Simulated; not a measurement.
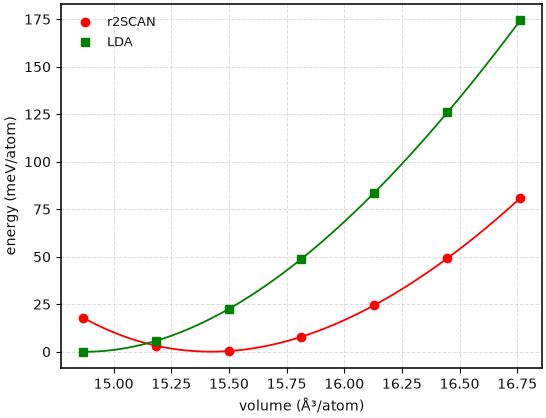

The picture above shows the energy against volume, with one curve for each functional, for Pt (space group P6_3/mmc).

Method: plane-wave DFT, no spin polarisation; energies at scaled volumes of the given cell, shape and fractions fixed, counted from the fit's minimum, third-order Birch-Murnaghan fit. All runs: no spin polarisation.

- k mesh: 11×11×6
- occupations: Fermi–Dirac
- smearing width: 0.05 eV
- potentials: built-in PAW

Settings that differ: r2SCAN: density cutoff 2000 eV, wave cutoff 500 eV; LDA: density cutoff 1680 eV, wave cutoff 420 eV.

Order the curves by fitted equilibrium volume, smallest first.

Answer. LDA 14.875, r2SCAN 15.422 Å³/atom.

Order the curves by fitted bulk modulus, smallest first.

Answer. r2SCAN 265.5, LDA 301.1 GPa.

Limits of the calculation: the fit and the printed pressures don't fully agree, or the minimum lies near the end of the range (LDA); spin-orbit coupling left out, heavy elements; shape and atomic fractions are frozen while scaling, which makes layered, chain and framework solids too stiff.

Timing: 16 timed runs behind this (inputs of 2 atoms) took 1.6 to 21 s of wall time each (median 2.6 s), on 1 to 2 threads of Arm Neoverse V2 or Intel Xeon at 2.3 GHz. The hosts were shared, so the times are rough. The program was a development build.
